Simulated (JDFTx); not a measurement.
**Energy of NbB2 along an even scaling of the cell**

System: NbB2 (P6/mmm, 3 atoms in the cell).
Method: Kohn-Sham DFT of a periodic cell, PBE, PseudoDojo-SR-PBE-0.5-standard, no spin polarisation (JDFTx 1.7.0 (patched build)).

The 7 runs differ only in the geometry, by an even scaling of the cell at fixed fractional positions. The structure derives from an entry of the Crystallography Open Database.

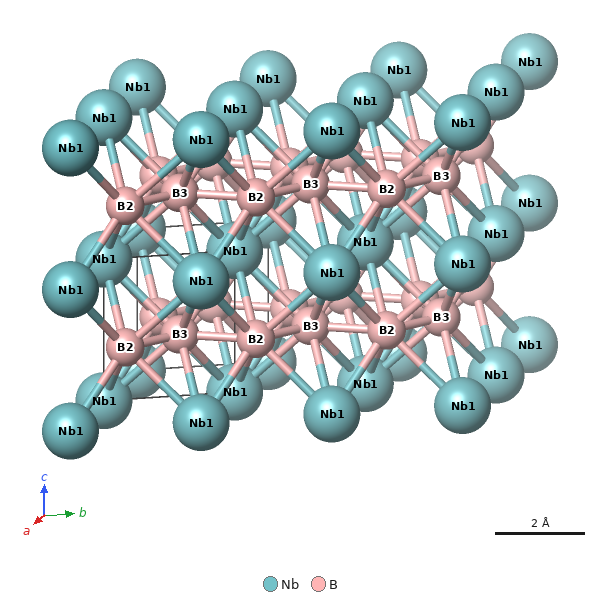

Figure 1. The structure of run 4 (ball-and-stick view of the cell of the calculation, repeated 2 × 3 × 2, seen slightly off an axis; atoms are numbered from 1 in the order of the input).

**Input of run 4**
```
lattice \
    5.8316948206    -2.9158474103     0.0000000000 \
    0.0000000000     5.0503958618     0.0000000000 \
    0.0000000000     0.0000000000     6.2474345680
coords-type Lattice
ion Nb     0.0000000000     0.0000000000     0.0000000000 1
ion B      0.6666666667     0.3333333333     0.5000000000 1
ion B      0.3333333333     0.6666666667     0.5000000000 1

ion-species pseudo/Nb.upf
ion-species pseudo/B.upf
elec-cutoff 41
elec-ex-corr gga-PBE
kpoint-folding 10 10 8
elec-smearing Fermi 0.0018374661
elec-n-bands 15
electronic-SCF nIterations 100 energyDiffThreshold 1e-08
electronic-minimize nIterations 30 energyDiffThreshold 1e-7
forces-output-coords Cartesian

dump-name run.$VAR
dump End Ecomponents EigStats BandEigs Kpoints Forces Stress
```

Command:
```bash
jdftx -c 1 -i NbB2.in -o NbB2.out
```

Run 6 differs from it as follows:
```diff
-    5.8316948206    -2.9158474103     0.0000000000 \
-    0.0000000000     5.0503958618     0.0000000000 \
-    0.0000000000     0.0000000000     6.2474345680
+    5.9084364477    -2.9542182239     0.0000000000 \
+    0.0000000000     5.1168560603     0.0000000000 \
+    0.0000000000     0.0000000000     6.3296470823
```

**Results, with one run withheld**

| run | volume per atom (Å³) | free energy per atom, from the lowest run given (meV) | pressure (GPa) |
| --- | --- | --- | --- |
| 1 | 8.543 | 61.25 | 28.28 |
| 2 | 8.725 | 33.74 | 20.27 |
| 3 | 8.907 | 14.90 | 13.00 |
| 4 | 9.089 | 3.89 | 6.42 |
| 5 | 9.271 | 0.00 | 0.45 |
| 6 | 9.452 | ? | ? |
| 7 | 9.634 | 10.95 | −9.85 |

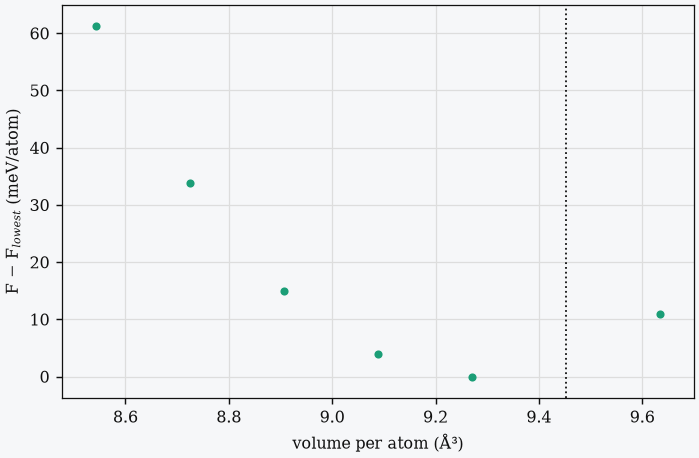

Figure 2. Free energy per atom of the runs given; the dotted line marks run 6.

Fit the runs given and predict run 6.

A cubic polynomial in V^(−2/3) (the Birch–Murnaghan form), fitted to the 6 runs given, misses them by at most 0.01 meV per atom. With x = V^(−2/3) − 0.23084 Å⁻², it reads F = 7.3873 + 3291.1 x + 3.652e+05 x² − 57508 x³ (meV per atom). At run 6 it gives 2.54 meV per atom, and the run itself gives 2.56. The slope of the fit gives a pressure −dF/dV of −4.90 GPa there, and the run prints −4.95 GPa. The fit has its minimum at 9.287 Å³ per atom, where V d²F/dV² gives 288 GPa. Cell shape and fractional positions are held, so this is the stiffness under even scaling; the relaxed bulk modulus wasn't computed.

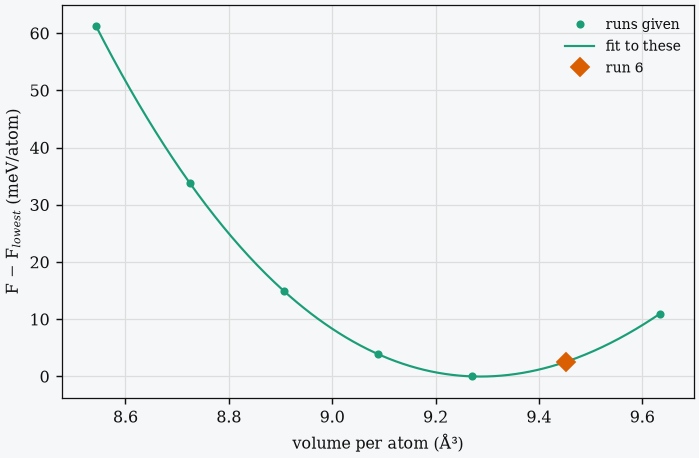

Figure 3. The fit and the withheld run.

**Some lines of the output (run 6)**
```
[...]
unit cell volume = 191.362
     Etot =      -63.2200466438451159
        F =      -63.2204224758684319
	HOMO-LUMO gap: +0.002000
	Optical gap  : +0.004394 at state 3 ( [ +0.000000 +0.000000 +0.375000 ] spin 0 )
```

Timing: 7 timed runs behind this (PBE equation of state; inputs of 3 atoms) needed 64 to 76 s of wall time each (median 73 s), on one thread of Arm Neoverse V2. The hosts were shared with other jobs.
